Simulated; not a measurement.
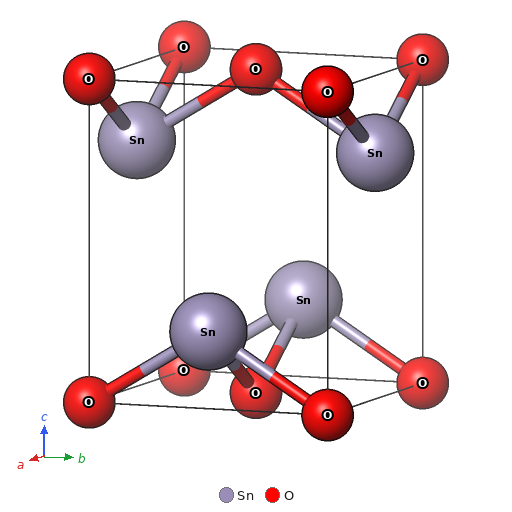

System: SnO, space group P4/nmm (No. 129). The picture shows the conventional cell.

The given structure:
```
Sn O
1.0
     3.80200    0.00000    0.00000
     0.00000    3.80200    0.00000
     0.00000    0.00000    4.83600
Sn O
2 2
Direct
  0.00000 0.50000 0.23850
  0.50000 0.00000 0.76150
  0.00000 0.00000 0.00000
  0.50000 0.50000 0.00000
```

One of the inputs:
```
crystal:
  lattice:
    - [3.8271795418, 0.0, 0.0]
    - [0.0, 3.8271795418, 0.0]
    - [0.0, 0.0, 4.8680274234]
  atoms:
    - { symbol: Sn, position: [0.0, 0.5, 0.2385] }
    - { symbol: Sn, position: [0.5, 0.0, 0.7615] }
    - { symbol: O, position: [0.0, 0.0, 0.0] }
    - { symbol: O, position: [0.5, 0.5, 0.0] }
kpoints:
  mp_grid: { grid: [8, 8, 6] }
scf:
  occupations: { method: fermi_dirac, width: 0.01 }
hamiltonian:
  xc: pbe
  pseudopotentials: { kind: all_electron, datasets: crystal }
output:
  forces: true
  stress: true
  eigenvalues: true
  efg: { contact_densities: true }
```

Launched with:
```bash
dft run input.yaml --threads 1 --pin off --max-ram 4096MiB --backend cpu --events-out ev --progress --plain --runs-dir out
```

Calculation: periodic Kohn-Sham DFT of a crystal at fixed atoms, scaled to the stated factor times the given cell; pressure positive in compression. Level: PBE.

| setting | value |
| --- | --- |
| method | all-electron PAW |
| relativity | scalar |
| k mesh | 8×8×6 |
| occupations | Fermi–Dirac |
| smearing width | 0.01 eV |
| nucleus | Gaussian |

V(given) is 17.48 Å³/atom.

What does the calculation give for the pressure and largest field gradient Vzz against V/V(given)? The V/V(given) takes the values 0.96, 0.99, 1.02, 1.06.

The pressure falls from 8.703 GPa at V/V(given) 0.96 to −1.154 GPa at 1.06, and changes sign near 1.05. The largest field gradient Vzz rises from −17.972 1e21 V/m² at V/V(given) 0.96 to −16.364 1e21 V/m² at 1.06.

```tsv
V/V(given)	pressure (GPa)	largest field gradient Vzz (1e21 V/m²)
0.96	8.703	-17.972
0.99	5.184	-17.470
1.02	2.217	-17.066
1.06	-1.154	-16.364
```

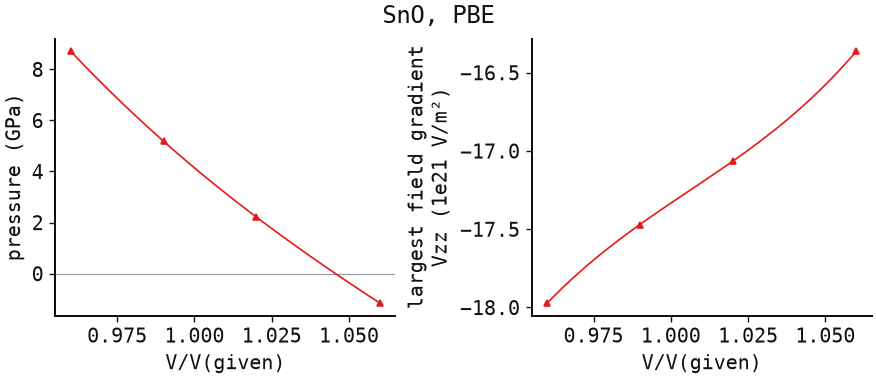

Note: field gradient without spin-orbit coupling on heavy atoms; no gap: field gradients move with the k mesh; small gap, it may come from the mesh; the atomic fractions, and in a volume scan the shape, are frozen while scaling, which makes layered, chain and framework solids too stiff.

Run times: 4 timed runs behind this (inputs of 4 atoms) needed 19 to 20 s of wall time each, on one thread of Intel Xeon Platinum 8488C (Sapphire Rapids). The hosts were shared with other jobs. The program was a development build.
